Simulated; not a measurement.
Read the following structure.

```yaml
crystal:
  lattice:
    - [4.31850, 0.00000, 0.00000]
    - [-2.15925, 3.73993, 0.00000]
    - [0.00000, 0.00000, 5.16719]
  atoms:
    - { symbol: Ba, position: [0.00000, 0.00000, 0.00000] }
    - { symbol: Al, position: [0.66667, 0.33333, 0.50000] }
    - { symbol: Si, position: [0.33333, 0.66667, 0.50000] }
```

### Before looking at a picture, describe the arrangement of atoms.

It has the composition BaAlSi. Its lattice is primitive hexagonal, its space group P-6m2 (No. 187). The cell comprises 1 formula unit: 1 Ba, 1 Al, 1 Si. Ba is coordinated by six Al and six Si (3.59 Å to Al, 3.59 Å to Si). Each Al has six Ba and three Si (3.59 Å to Ba, 2.49 Å to Si). Each Si has six Ba and three Al (3.59 Å to Ba, 2.49 Å to Al). With all bonds counted the structure is a three-dimensional framework. Leaving out the bonds to Ba, what remains is AlSi layers parallel to (001).

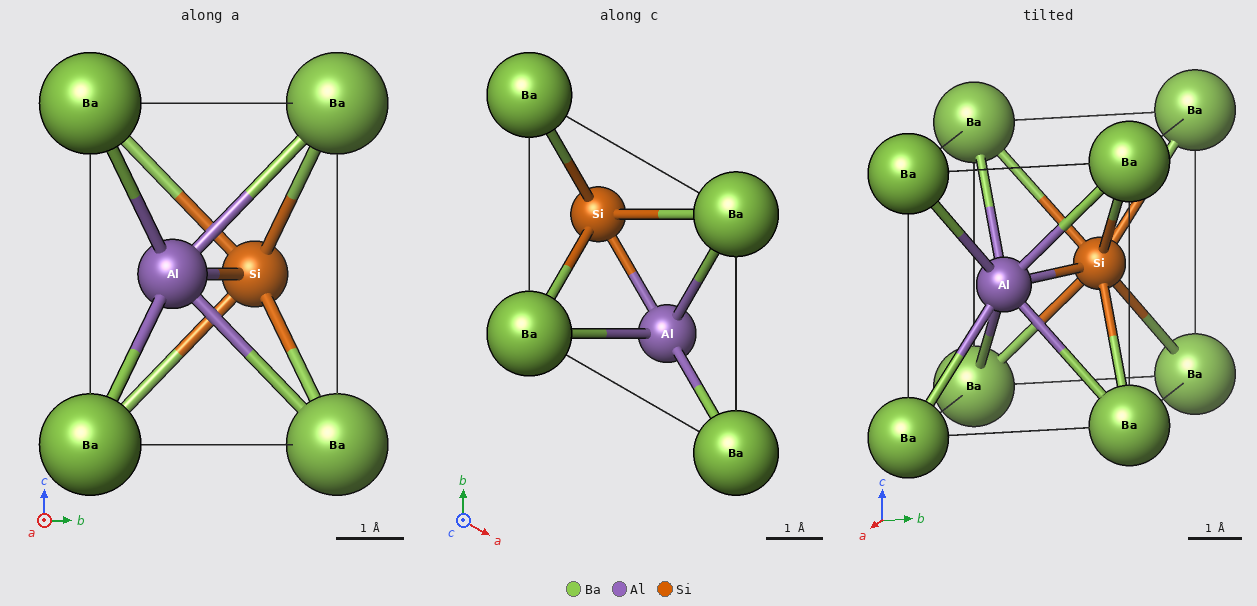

We look at a ball-and-stick model of the crystal along the a axis, along the c axis and slightly off an axis. The lines enclose the conventional unit cell; boundary atoms appear with their images.

The structure comes from a structure listed in the Materials Project. Earlier steps of the study may have refined or changed the cell and positions. A calculation with the program used it as input.

A run of the PBE single point behind this (3 atoms in its input) needed 14 s on one thread (processor not recorded). The program was a development build.
